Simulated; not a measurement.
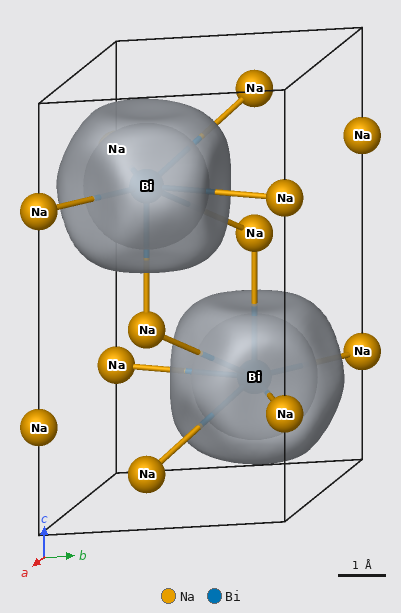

Na3Bi. Isosurface of the ELF at 0.55 (grey), seen slightly off an axis. Only the valence region is drawn (cores and ρ < 0.01 e/Å³ removed). Sticks mark near contacts.

Space group P6₃/mmc.

Method: DFT PBEsol, scalar-relativistic, plane waves, PAW.

**Identify the bonds, lone pairs and shells in this picture.**

At this value the surface marks out two regions wrapped around Bi (the valence shell of each), counted in one cell of 8 atoms. Any copies at cell faces, edges or corners count once. Profiles from the grid: Na–Bi (3.13 Å): the ELF reaches about 0.60 near the midpoint. Na–Bi (3.20 Å): the ELF reaches about 0.60 near the midpoint.

Cost: the PBEsol single point behind this (8 atoms in its input) took 13 s (wall time) on one thread of Intel Xeon 6975P-C (Granite Rapids). The host was shared with other jobs. The program was a development build.
